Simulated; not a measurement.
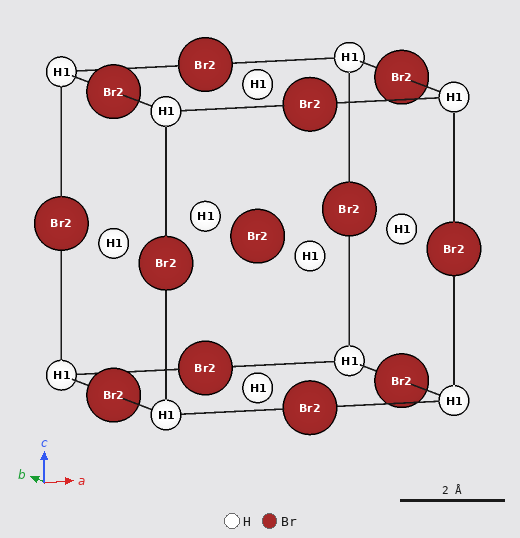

The starting point is a symmetric starting cell of HBr (made from another compound by putting Br in place of Cl). A ball-and-stick model of the conventional cell (4 times the calculation's cell), seen slightly off an axis. Lengths and directions refer to the drawn axes.

Level of theory: DFT PBE, scalar-relativistic, plane waves, PAW. Settings: plane-wave cutoff 420 eV; k-point mesh 12 × 12 × 12; occupations gaussian; smearing width 0.1 eV; no spin polarisation.

Change: All lengths are scaled by +2.5 % (volume +7.8 %), the atoms keeping their fractional coordinates. No relaxation follows. The starting cell wasn't computed here and needn't be at equilibrium, so the pressure needn't be due to the change alone.

Input
```yaml
crystal:
  lattice:
    - [0.0, 3.0348831874, 3.0348831874]
    - [3.0348831874, 0.0, 3.0348831874]
    - [3.0348831874, 3.0348831874, 0.0]
  atoms:
    - { symbol: H, position: [0.0, 0.0, 0.0] }
    - { symbol: Br, position: [0.5, 0.5, 0.5] }
basis:
  ecutwfc: 420
kpoints:
  mp_grid: { grid: [12, 12, 12] }
hamiltonian:
  xc: pbe
scf:
  occupations: { method: gaussian, width: 0.1 }
output:
  forces: true
  stress: true
  eigenvalues: true
```

Run as
```bash
dft run input.yaml --threads 1 --pin off --max-ram 1331MiB --backend cpu --events-out ev --progress --plain --runs-dir out
```

Q: Predict the response.

A: The pressure is −6.3 GPa (not all of it need come from the change, since the unchanged cell can be under pressure at this level too). All forces vanish by symmetry. The space group stays Fm-3m (No. 225).

The changed structure in the same view:

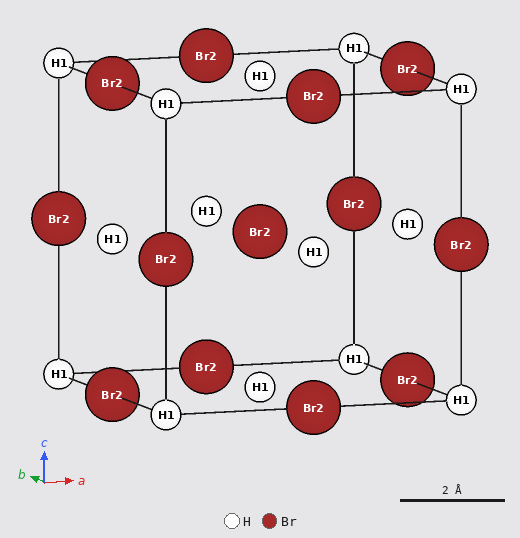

Cost: the PBE single point behind this (2 atoms in its input) took 4.7 s (wall time) on one thread (processor not recorded). The program was a development build.
